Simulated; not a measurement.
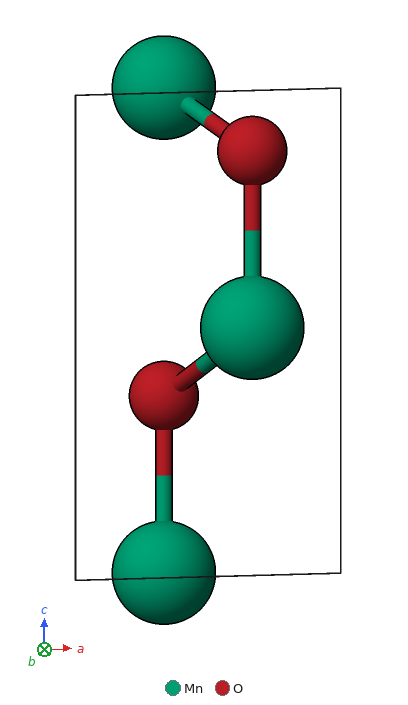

This ball-and-stick model is shown along the b axis. Lines trace the edges of the unit cell.

Cell dimensions are a = 3.372 Å, b = 3.343 Å, c = 5.386 Å, α = 89.57°, β = 88.85°, γ = 119.13°.

**Which compound is drawn?**

MnO. The cell holds 2 Mn, 2 O, counting shared atoms by their share.

**Does the bonding give isolated units, chains, sheets or a framework?**

The bonds build a three-dimensional framework.

**From which higher-symmetry structure does this one deviate slightly?**

It is a distorted form of a primitive hexagonal structure, space group P6_3mc (No. 186) within 0.25 Å: wurtzite.

Origin of the cell: a structure as deposited in the Crystallography Open Database. The cell was then strained or its atoms displaced on purpose. It was set up as input for a calculation with the program.

Cost: the run behind this (4 atoms in its input) lasted 2.3 s of wall time on one thread of Arm Neoverse V2, with a peak memory of 0.24 GiB. The host was shared, so the time is rough. The program was a development build.
